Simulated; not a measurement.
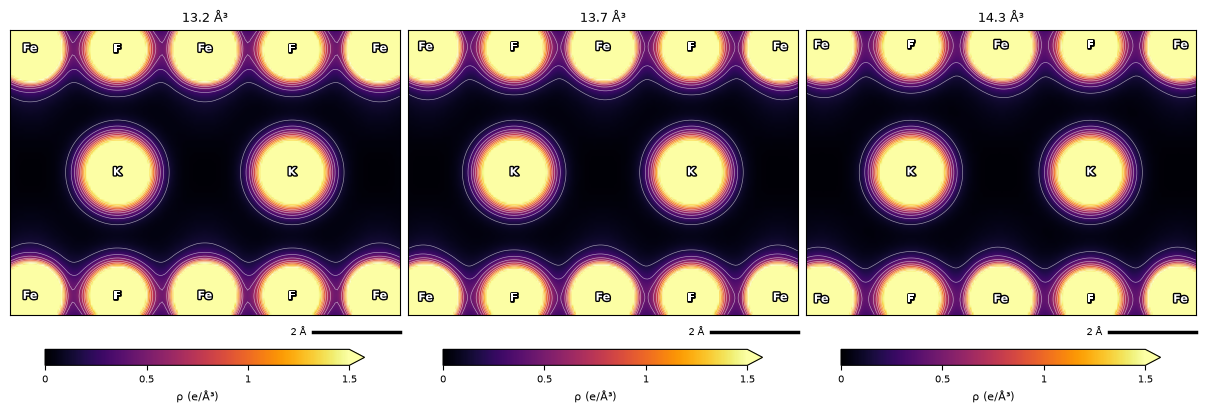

KFeF₃. The valence charge density (pseudo) of cells scaled evenly to different volumes (given per atom above each panel), on the (11̄0) plane of each (indices in the axes of the cell below), at one length scale and on one colour scale.

Spin-polarised.

The calculation used Kohn-Sham DFT of a periodic cell, PBE, built-in PAW.

Core electrons are frozen (PAW), and the valence fields are smoothed inside the atomic spheres.

The largest cell:

```
Fe K F
1.0
     4.14708    0.00000    0.00000
     0.00000    4.14708    0.00000
     0.00000    0.00000    4.14708
Fe K F
1 1 3
Direct
  0.00000 0.00000 0.00000
  0.50000 0.50000 0.50000
  0.00000 0.00000 0.50000
  0.00000 0.50000 0.00000
  0.50000 0.00000 0.00000
```

| volume (Å³/atom) | Fe–F contact in the plane (Å) | ρ at its midpoint (e/Å³) | pressure (GPa) | largest moment (μB) | 
| --- | --- | --- | --- | --- |
| 13.15 | 2.018 | 0.470 | 7.8 | 3.37 | 
| 13.71 | 2.046 | 0.439 | 4.1 | 3.40 | 
| 13.98 | 2.060 | ? | ? | ? | 
| 14.26 | 2.074 | 0.414 | 1.0 | 3.42 | 

> What values belong in the row with question marks?

Over the known rows ln ρ falls by 2.27 per Å of Fe–F distance (a least-squares line), which gives 0.427 e/Å³ at 2.060 Å; the calculation gives 0.426 e/Å³. For the pressure, a straight line in volume between the neighbouring rows gives 2.6 GPa; the calculation gives 2.5. For the largest moment, a straight line in volume between the neighbouring rows gives 3.41 μB; the calculation gives 3.41.

Run times: 4 timed runs behind this (PBE single point; inputs of 5 atoms) took 9.5 to 67 s of wall time each, on 2 threads of Arm Neoverse N1. Launch command: `dft run input.yaml --threads 2 --pin off --max-ram 5120MiB --backend cpu --events-out ev --progress --plain --runs-dir out`. The hosts were shared, and the program was a development build.
